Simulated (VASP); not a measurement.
## Geometry relaxation, with input and output: TaF$_{3}$ (part 1 of 2)

The run: geometry relaxation of TaF$_{3}$ (4 atoms in the cell). Method and program: Kohn-Sham DFT of a periodic cell, AM05, VASP PAW PBE potentials, recommended (VASP 6.6.1).

The structure derives from an entry of the Crystallography Open Database. The run did not end well. It belongs to a series of runs on one base structure; here: xc = AM05.

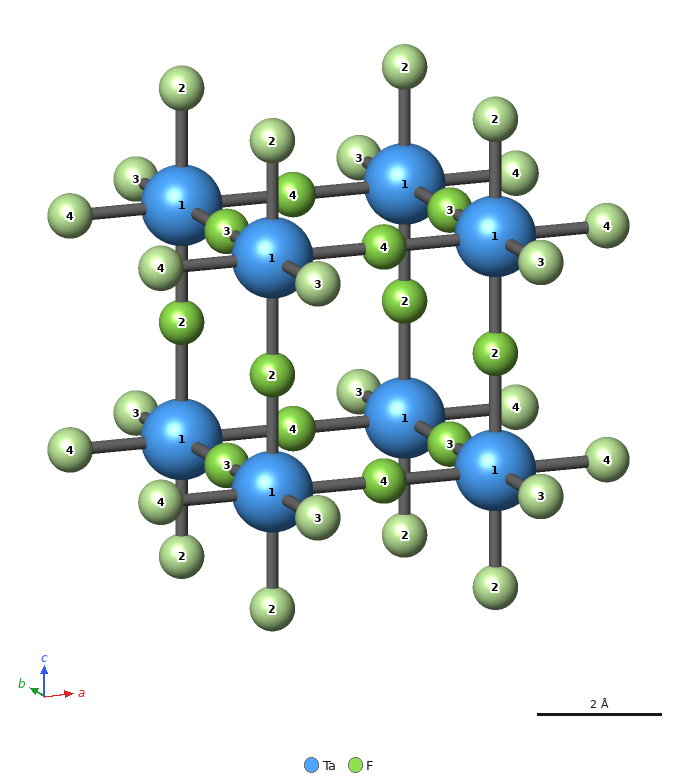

Figure 1. The structure as given in the input (ball-and-stick view of the cell of the calculation, seen slightly off an axis; neighbours outside the cell are drawn fainter; atoms are numbered from 1 in the order of the input). Near neighbours in the crystal (not all of them lie inside the picture): Ta has 6 F at 1.95 Å; F has 2 Ta at 1.95 Å.

INCAR:
```
SYSTEM = TaF3
PREC = Accurate
ENCUT = 600
EDIFF = 1E-6
ISMEAR = -1
SIGMA = 0.05
LREAL = .FALSE.
LASPH = .TRUE.
NELM = 60
ALGO = Normal
ISIF = 3
LWAVE = .FALSE.
LCHARG = .FALSE.
GGA = AM
IBRION = 2
NSW = 60
EDIFFG = -0.005
```

KPOINTS:
```
regular mesh
0
G
  5 5 5
  0 0 0
```

POSCAR:
```
TaF3
1.0
    3.9012000000      0.0000000000      0.0000000000
    0.0000000000      3.9012000000      0.0000000000
    0.0000000000      0.0000000000      3.9012000000
Ta F
1 3
Direct
    0.0000000000      0.0000000000      0.0000000000
    0.0000000000      0.0000000000      0.5000000000
    0.0000000000      0.5000000000      0.0000000000
    0.5000000000      0.0000000000      0.0000000000
```

Machine: 1 thread of AMD EPYC (Zen 5), 450 GiB of memory available, shared host.

Command:
```bash
cat potpaw_PBE.64/Ta_pv/POTCAR potpaw_PBE.64/F/POTCAR > POTCAR
mpirun -np 1 vasp_std > vasp.out
```

OSZICAR:
```
N       E                     dE             d eps       ncg     rms          rms(c)
DAV:   1     0.311239736775E+03    0.31124E+03   -0.20204E+04   400   0.177E+03
DAV:   2    -0.112982535313E+02   -0.32254E+03   -0.31284E+03   536   0.447E+02
DAV:   3    -0.281995221779E+02   -0.16901E+02   -0.16671E+02   468   0.102E+02
DAV:   4    -0.284220646416E+02   -0.22254E+00   -0.21763E+00   520   0.124E+01
DAV:   5    -0.284244550954E+02   -0.23905E-02   -0.23841E-02   484   0.112E+00    0.304E+01
DAV:   6    -0.267664450866E+02    0.16580E+01   -0.82394E+00   448   0.260E+01    0.164E+01
DAV:   7    -0.267558757415E+02    0.10569E-01   -0.17599E-01   408   0.433E+00    0.807E+00
DAV:   8    -0.267618151835E+02   -0.59394E-02   -0.18014E-02   464   0.143E+00    0.440E-01
DAV:   9    -0.267641272610E+02   -0.23121E-02   -0.31669E-03   424   0.427E-01    0.246E-01
DAV:  10    -0.267657944752E+02   -0.16672E-02   -0.11162E-03   408   0.278E-01    0.136E-02
DAV:  11    -0.267659195899E+02   -0.12511E-03   -0.91810E-05   452   0.649E-02    0.854E-03
DAV:  12    -0.267659279797E+02   -0.83899E-05   -0.61657E-06   376   0.210E-02    0.211E-03
DAV:  13    -0.267659292598E+02   -0.12801E-05   -0.10227E-06   348   0.813E-03    0.109E-03
DAV:  14    -0.267659293065E+02   -0.46671E-07   -0.83887E-08   288   0.264E-03
   1 F= -.26765929E+02 E0= -.26754989E+02  d E =-.267659E+02
       N       E                     dE             d eps       ncg     rms          rms(c)
DAV:   1    -0.458178060497E+02   -0.19052E+02   -0.47767E+02   464   0.223E+02    0.370E+01
DAV:   2    -0.150023112699E+07   -0.15002E+07   -0.14335E+07   624   0.818E+03    0.244E+02
DAV:   3    -0.837237227923E+09   -0.83574E+09   -0.26961E+09   656   0.127E+08    0.217E+02
DAV:   4    -0.541754680676E+10   -0.45803E+10   -0.20912E+10   492   0.733E+08    0.275E+02
DAV:   5    -0.389548398832E+10    0.15221E+10   -0.11839E+10   644   0.524E+08    0.267E+02
DAV:   6    -0.602747462069E+10   -0.21320E+10   -0.16569E+10   492   0.856E+08    0.281E+02
DAV:   7    -0.493672486581E+10    0.10907E+10   -0.12939E+10   604   0.621E+08    0.273E+02
DAV:   8    -0.674445093349E+10   -0.18077E+10   -0.21840E+10   460   0.900E+08    0.290E+02
DAV:   9    -0.422863535717E+10    0.25158E+10   -0.12404E+10   576   0.571E+08    0.267E+02
DAV:  10    -0.661953821479E+10   -0.23909E+10   -0.22552E+10   444   0.864E+08    0.285E+02
DAV:  11    -0.340246447619E+10    0.32171E+10   -0.99517E+09   544   0.505E+08    0.227E+02
DAV:  12    -0.385681586895E+10   -0.45435E+09   -0.16135E+10   760   0.476E+08    0.257E+02
DAV:  13    -0.552411132621E+10   -0.16673E+10   -0.22603E+10   740   0.530E+08    0.265E+02
DAV:  14    -0.391233471557E+10    0.16118E+10   -0.13014E+10   668   0.427E+08    0.261E+02
DAV:  15    -0.538831051722E+10   -0.14760E+10   -0.20076E+10   680   0.490E+08    0.257E+02
DAV:  16    -0.479402571682E+10    0.59428E+09   -0.18228E+10   660   0.551E+08    0.263E+02
DAV:  17    -0.540560504622E+10   -0.61158E+09   -0.17377E+10   748   0.648E+08    0.254E+02
DAV:  18    -0.505936003968E+10    0.34625E+09   -0.17054E+10   472   0.758E+08    0.274E+02
DAV:  19    -0.555179328132E+10   -0.49243E+09   -0.13772E+10   700   0.817E+08    0.276E+02
DAV:  20    -0.551988176083E+10    0.31912E+08   -0.18558E+10   588   0.829E+08    0.282E+02
DAV:  21    -0.504077418793E+10    0.47911E+09   -0.97285E+09   528   0.801E+08    0.267E+02
DAV:  22    -0.443734541525E+10    0.60343E+09   -0.94283E+09   464   0.713E+08    0.293E+02
DAV:  23    -0.501553313531E+10   -0.57819E+09   -0.14215E+10   720   0.910E+08    0.245E+02
DAV:  24    -0.289263279354E+10    0.21229E+10   -0.10003E+10   576   0.337E+08    0.224E+02
DAV:  25    -0.293506334996E+10   -0.42431E+08   -0.48319E+09   596   0.340E+08    0.218E+02
DAV:  26    -0.362662761970E+10   -0.69156E+09   -0.11928E+10   504   0.493E+08    0.236E+02
DAV:  27    -0.411689053081E+10   -0.49026E+09   -0.10567E+10   580   0.502E+08    0.227E+02
DAV:  28    -0.349279364198E+10    0.62410E+09   -0.10498E+10   424   0.484E+08    0.234E+02
DAV:  29    -0.430550574288E+10   -0.81271E+09   -0.10454E+10   580   0.483E+08    0.236E+02
DAV:  30    -0.384372453825E+10    0.46178E+09   -0.11472E+10   420   0.507E+08    0.238E+02
DAV:  31    -0.455176124324E+10   -0.70804E+09   -0.12258E+10   580   0.518E+08    0.250E+02
DAV:  32    -0.343705400556E+10    0.11147E+10   -0.39208E+09   544   0.320E+08    0.236E+02
DAV:  33    -0.334443884471E+10    0.92615E+08   -0.72609E+09   556   0.405E+08    0.257E+02
DAV:  34    -0.366727446032E+10   -0.32284E+09   -0.32345E+09   600   0.298E+08    0.239E+02
DAV:  35    -0.416233942332E+10   -0.49506E+09   -0.89720E+09   632   0.357E+08    0.285E+02
DAV:  36    -0.538669710933E+10   -0.12244E+10   -0.74941E+09   540   0.456E+08    0.267E+02
DAV:  37    -0.319852861806E+10    0.21882E+10   -0.42050E+09   752   0.236E+08    0.269E+02
DAV:  38    -0.490092519047E+10   -0.17024E+10   -0.60858E+09   440   0.425E+08    0.283E+02
DAV:  39    -0.312094230858E+10    0.17800E+10   -0.30566E+09   800   0.189E+08    0.266E+02
DAV:  40    -0.511108717031E+10   -0.19901E+10   -0.17086E+10   400   0.565E+08    0.296E+02
DAV:  41    -0.916747637244E+10   -0.40564E+10   -0.13922E+10   800   0.554E+08    0.323E+02
DAV:  42    -0.707375578407E+10    0.20937E+10   -0.92227E+09   672   0.495E+08    0.326E+02
DAV:  43    -0.890206948470E+10   -0.18283E+10   -0.15767E+10   756   0.571E+08    0.328E+02
DAV:  44    -0.702955898440E+10    0.18725E+10   -0.88889E+09   612   0.488E+08    0.330E+02
DAV:  45    -0.130059236845E+11   -0.59764E+10   -0.26146E+10   660   0.857E+08    0.339E+02
DAV:  46    -0.111102594047E+11    0.18957E+10   -0.13858E+10   752   0.563E+08    0.340E+02
DAV:  47    -0.248467321766E+11   -0.13736E+11   -0.86717E+09   528   0.107E+09    0.440E+02
DAV:  48    -0.235325225678E+11    0.13142E+10   -0.35542E+10   776   0.634E+08    0.404E+02
DAV:  49    -0.132411675212E+12   -0.10888E+12   -0.48930E+11   512   0.192E+10    0.467E+02
DAV:  50    -0.110364793666E+12    0.22047E+11   -0.47041E+09   560   0.279E+09    0.475E+02
DAV:  51    -0.343898991858E+11    0.75975E+11   -0.60256E+09   612   0.953E+08    0.451E+02
DAV:  52    -0.146589741508E+11    0.19731E+11   -0.32862E+10   608   0.656E+08    0.347E+02
DAV:  53    -0.108105068058E+11    0.38485E+10   -0.12708E+10   800   0.355E+08    0.335E+02
DAV:  54    -0.137543446009E+11   -0.29438E+10   -0.68902E+10   752   0.750E+08    0.337E+02
DAV:  55    -0.166990971138E+11   -0.29448E+10   -0.68027E+09   680   0.158E+09    0.347E+02
DAV:  56    -0.179326889967E+11   -0.12336E+10   -0.42184E+09   640   0.907E+08    0.353E+02
DAV:  57    -0.538774071296E+11   -0.35945E+11   -0.20966E+11   744   0.237E+09    0.436E+02
DAV:  58    -0.354977035631E+11    0.18380E+11   -0.37420E+09   540   0.116E+09    0.453E+02
DAV:  59    -0.121315417033E+12   -0.85818E+11   -0.17188E+10   528   0.393E+09    0.468E+02
DAV:  60    -0.348431882439E+11    0.86472E+11   -0.15897E+11   512   0.189E+10
   2 F= -.34843188E+11 E0= -.34843188E+11  d E =-.348432E+11
       N       E                     dE             d eps       ncg     rms          rms(c)
DAV:   1    -0.418866736059E+11    0.79429E+11   -0.53772E+10   480   0.169E+10    0.432E+02
DAV:   2    -0.476340262269E+10    0.37123E+11   -0.24446E+10   580   0.548E+08    0.261E+02
DAV:   3    -0.172728488870E+10    0.30361E+10   -0.12773E+10   800   0.285E+08    0.211E+02
DAV:   4    -0.819460308759E+09    0.90782E+09   -0.64406E+09   720   0.795E+07    0.161E+02
DAV:   5    -0.793131304983E+09    0.26329E+08   -0.57980E+09   532   0.895E+07    0.144E+02
DAV:   6    -0.619384183035E+09    0.17375E+09   -0.51810E+09   600   0.492E+07    0.179E+02
DAV:   7    -0.245261804104E+10   -0.18332E+10   -0.13013E+10   784   0.286E+08    0.222E+02
DAV:   8    -0.300673318085E+10   -0.55412E+09   -0.13346E+10   676   0.359E+08    0.251E+02
DAV:   9    -0.340400575765E+10   -0.39727E+09   -0.14833E+10   584   0.480E+08    0.233E+02
DAV:  10    -0.480100565218E+10   -0.13970E+10   -0.20760E+10   716   0.508E+08    0.251E+02
DAV:  11    -0.490156341738E+10   -0.10056E+09   -0.21507E+10   588   0.592E+08    0.251E+02
DAV:  12    -0.438918896320E+10    0.51237E+09   -0.20884E+10   596   0.518E+08    0.245E+02
DAV:  13    -0.589802230442E+10   -0.15088E+10   -0.28898E+10   628   0.646E+08    0.273E+02
DAV:  14    -0.491721185092E+10    0.98081E+09   -0.20726E+10   540   0.632E+08    0.249E+02
DAV:  15    -0.585551870186E+10   -0.93831E+09   -0.30011E+10   768   0.562E+08    0.255E+02
DAV:  16    -0.981060984082E+10   -0.39551E+10   -0.27858E+10   488   0.113E+09    0.280E+02
DAV:  17    -0.108581469094E+11   -0.10475E+10   -0.17610E+10   728   0.807E+08    0.321E+02
DAV:  18    -0.463994136513E+11   -0.35541E+11   -0.17189E+10   632   0.236E+09    0.473E+02
DAV:  19    -0.100868079414E+12   -0.54469E+11   -0.34913E+09   712   0.143E+09    0.638E+02
DAV:  20    -0.134155565412E+12   -0.33287E+11   -0.24426E+09   720   0.563E+08    0.721E+02
DAV:  21    -0.821712430230E+11    0.51984E+11   -0.77161E+08   584   0.541E+08    0.585E+02
```

Parts of OUTCAR:
```
SYSTEM = TaF3
   PREC = Accurate
   ENCUT = 600
   EDIFF = 1E-6
   ISMEAR = -1
   LREAL = .FALSE.
   LASPH = .TRUE.
   NELM = 60
   ISIF = 3
   GGA = AM
   IBRION = 2
   NSW = 60
   EDIFFG = -0.005

 ion  position               nearest neighbor table
   1  0.000  0.000  0.000-   2 1.95   3 1.95   4 1.95   2 1.95   3 1.95   4 1.95
   2  0.000  0.000  0.500-   1 1.95   1 1.95
   3  0.000  0.500  0.000-   1 1.95   1 1.95
   4  0.500  0.000  0.000-   1 1.95   1 1.95

  LATTYP: Found a simple cubic cell.
 ALAT       =     3.9012000000

  Lattice vectors:

 A1 = (   3.9012000000,   0.0000000000,   0.0000000000)
 A2 = (   0.0000000000,   3.9012000000,   0.0000000000)
 A3 = (   0.0000000000,   0.0000000000,   3.9012000000)

Analysis of symmetry for initial positions (statically):
=====================================================================
 Subroutine PRICEL returns:
 Original cell was already a primitive cell.

 Routine SETGRP: Setting up the symmetry group for a
 simple cubic supercell.

 Subroutine GETGRP returns: Found 48 space group operations
 (whereof 48 operations were pure point group operations)
 out of a pool of 48 trial point group operations.

The static configuration has the point symmetry O_h .

Analysis of symmetry for dynamics (positions and initial velocities):
=====================================================================
 Subroutine PRICEL returns:
 Original cell was already a primitive cell.

 Routine SETGRP: Setting up the symmetry group for a
 simple cubic supercell.

 Subroutine GETGRP returns: Found 48 space group operations
 (whereof 48 operations were pure point group operations)
 out of a pool of 48 trial point group operations.

The dynamic configuration has the point symmetry O_h .

 Subroutine INISYM returns: Found 48 space group operations
 (whereof 48 operations are pure point group operations),
 and found     1 'primitive' translations

----------------------------------------------------------------------------------------

                                     Primitive cell

  volume of cell :      59.3738

  direct lattice vectors                    reciprocal lattice vectors
     3.901200000  0.000000000  0.000000000     0.256331385  0.000000000  0.000000000
     0.000000000  3.901200000  0.000000000     0.000000000  0.256331385  0.000000000
     0.000000000  0.000000000  3.901200000     0.000000000  0.000000000  0.256331385

  length of vectors
     3.901200000  3.901200000  3.901200000     0.256331385  0.256331385  0.256331385

  position of ions in fractional coordinates (direct lattice)
     0.000000000  0.000000000  0.000000000
     0.000000000  0.000000000  0.500000000
     0.000000000  0.500000000  0.000000000
     0.500000000  0.000000000  0.000000000

  ion indices of the primitive-cell ions
   primitive index   ion index
                 1           1
                 2           2
                 3           3
                 4           4

----------------------------------------------------------------------------------------

 KPOINTS: regular mesh

Automatic generation of k-mesh.
 Grid dimensions read from file:
 generate k-points for:    5    5    5

 Generating k-lattice:

  Cartesian coordinates                     Fractional coordinates (reciprocal lattice)
     0.051266277  0.000000000  0.000000000     0.200000000  0.000000000  0.000000000
     0.000000000  0.051266277  0.000000000     0.000000000  0.200000000  0.000000000
     0.000000000  0.000000000  0.051266277     0.000000000  0.000000000  0.200000000

  Length of vectors
     0.051266277  0.051266277  0.051266277

  Shift w.r.t. Gamma in fractional coordinates (k-lattice)
     0.000000000  0.000000000  0.000000000

 Subroutine IBZKPT returns following result:
 ===========================================

 Found     10 irreducible k-points:

 Following reciprocal coordinates:
            Coordinates               Weight
  0.000000  0.000000  0.000000      1.000000
  0.200000  0.000000  0.000000      6.000000
  0.400000  0.000000  0.000000      6.000000
  0.200000  0.200000  0.000000     12.000000
  0.400000  0.200000  0.000000     24.000000
  0.400000  0.400000  0.000000     12.000000
  0.200000  0.200000  0.200000      8.000000
  0.400000  0.200000  0.200000     24.000000
  0.400000  0.400000  0.200000     24.000000
  0.400000  0.400000  0.400000      8.000000
   k-points           NKPTS =     10   k-points in BZ     NKDIM =     10   number of bands    NBANDS=     20
   number of dos      NEDOS =    301   number of ions     NIONS =      4
   total plane-waves  NPLWV =  32768
   dimension x,y,z NGX =    32 NGY =   32 NGZ =   32
   dimension x,y,z NGXF=    64 NGYF=   64 NGZF=   64
   ions per type =               1   3
   NGX,Y,Z   is equivalent  to a cutoff of  13.64, 13.64, 13.64 a.u.
   NGXF,Y,Z  is equivalent  to a cutoff of  27.27, 27.27, 27.27 a.u.
 SYSTEM =  TaF3
   PREC   = accura    normal or accurate (medium, high low for compatibility)
   ISTART =      0    job   : 0-new  1-cont  2-samecut
   ICHARG =      2    charge: 1-file 2-atom 10-const
   ISPIN  =      1    spin polarized calculation?
   LNONCOLLINEAR =      F non collinear calculations
   LSORBIT =      F    spin-orbit coupling
   LASPH  =      T    aspherical Exc in radial PAW
   ENCUT  =  600.0 eV  44.10 Ry    6.64 a.u.   7.79  7.79  7.79*2*pi/ulx,y,z
   NELM   =     60;   NELMIN=  2; NELMDL= -5     # of ELM steps
   EDIFF  = 0.1E-05   stopping-criterion for ELM
   LREAL  =      F    real-space projection
   EDIFFG = -.5E-02   stopping-criterion for IOM
   NSW    =     60    number of steps for IOM
   IBRION =      2    ionic relax: 0-MD 1-quasi-New 2-CG
   NFREE  =      1    steps in history (QN), initial steepest desc. (CG)
   ISIF   =      3    stress and relaxation
   ISYM   =      2    0-nonsym 1-usesym 2-fastsym
   POTIM  = 0.5000    time-step for ionic-motion
   TEBEG  =    0.0;   TEEND  =   0.0 temperature during run
   PSTRESS=    0.0 pullay stress
   NELECT =      32.0000    total number of electrons
   NUPDOWN=      -1.0000    fix difference up-down
   EMIN   =  10.00;   EMAX   =-10.00  energy-range for DOS
   EFERMI =   0.00;   METHOD = LEGACY
   ISMEAR =    -1;   SIGMA  =   0.05  broadening in eV -4-tet -1-fermi 0-gaus
   EFERMI_NEDOS =   21; number of points for ismear=-14 and -15
   IALGO  =     38    algorithm
   IMIX   =      4    mixing-type and parameters
     AMIX     =   0.40;   BMIX     =  1.00
     AMIX_MAG =   1.60;   BMIX_MAG =  1.00
  volume/ion in A,a.u.               =      14.84       100.17
  Fermi-wavevector in a.u.,A,eV,Ry     =   1.332273  2.517631 24.149685  1.774952
  Thomas-Fermi vector in A             =   2.461221
   LORBIT       =      0    0 simple, 1 ext, 2 COOP (PROOUT), +10 PAW based schemes
   GGA     = AM    functional components
   LHFCALC =     F    Hartree Fock is set to
   AEXX    =    0.0000 exact exchange contribution
   IVDW    =     0    specifies the selected vdW correction
   LEPSILON=     F    determine dielectric tensor
   LRPA    =     F    only Hartree local field effects (RPA)
 conjugate gradient relaxation of ions
 non-spin polarized calculation
  energy-cutoff  :      600.00
  volume of cell :       59.37
 maximum number of plane-waves:      1993
 NGX is ok and might be reduce to    32
   NGX = 15   NGY = 15   NGZ = 15

--------------------------------------- Ionic step        1  -------------------------------------------

 number of electron      31.9999957 magnetization

 Free energy of the ion-electron system (eV)
  ---------------------------------------------------
  ext. energy  EPLUGINS =         0.00000000
  ---------------------------------------------------
  free energy    TOTEN  =       -26.76592931 eV
```
